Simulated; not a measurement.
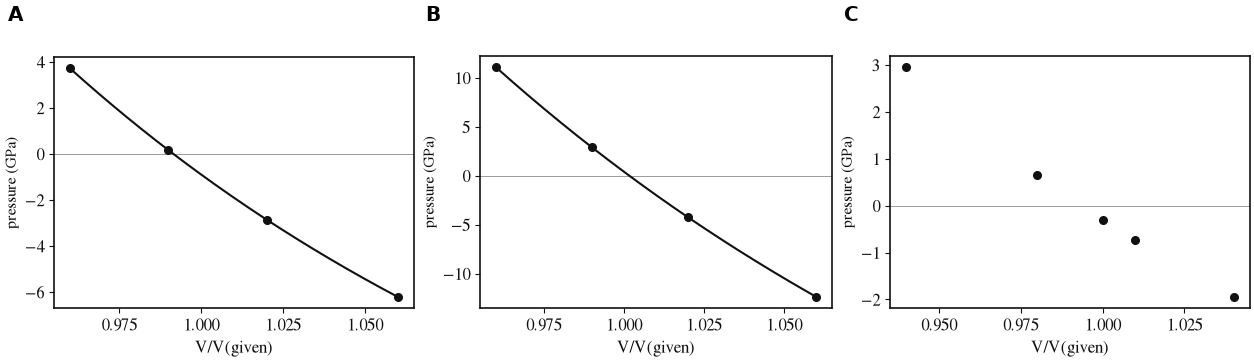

Each panel shows the pressure against V/V(given) for one of these solids: BN, P6_3/mmc (No. 194), 9.0 Å³/atom; LiGa, Fd-3m (No. 227), 14.7 Å³/atom; SrN₂, I4/mmm (No. 139), 15.2 Å³/atom.

How it was computed, with an electronic-structure code: periodic Kohn-Sham DFT of a crystal at fixed atoms, scaled to the stated factor times the given cell; pressure positive in compression, energy less spherical unpolarised free atoms. Level: PBEsol.

**Which panel belongs to which solid?**

A is SrN₂ (pressure from −6.206 GPa to 3.711 GPa); B is BN (pressure from −12.4 GPa to 11.1 GPa); C is LiGa (pressure from −1.942 GPa to 2.955 GPa).

For BN, limits of the calculation: the atomic fractions, and in a volume scan the shape, are frozen while scaling, which makes layered, chain and framework solids too stiff.

For LiGa, limits of the calculation: PAW files made with PBE.

For SrN₂, limits of the calculation: PAW files made with PBE; no gap: field gradients move with the k mesh; the atomic fractions, and in a volume scan the shape, are frozen while scaling, which makes layered, chain and framework solids too stiff.

Timing: 13 timed runs behind this (inputs of 3 to 4 atoms) took 5.8 to 60 s of wall time each (median 8.2 s), on one thread of Arm Neoverse V1 or Intel Xeon Platinum 8259CL (Skylake/Cascade Lake). The hosts were shared, and the program was a development build.
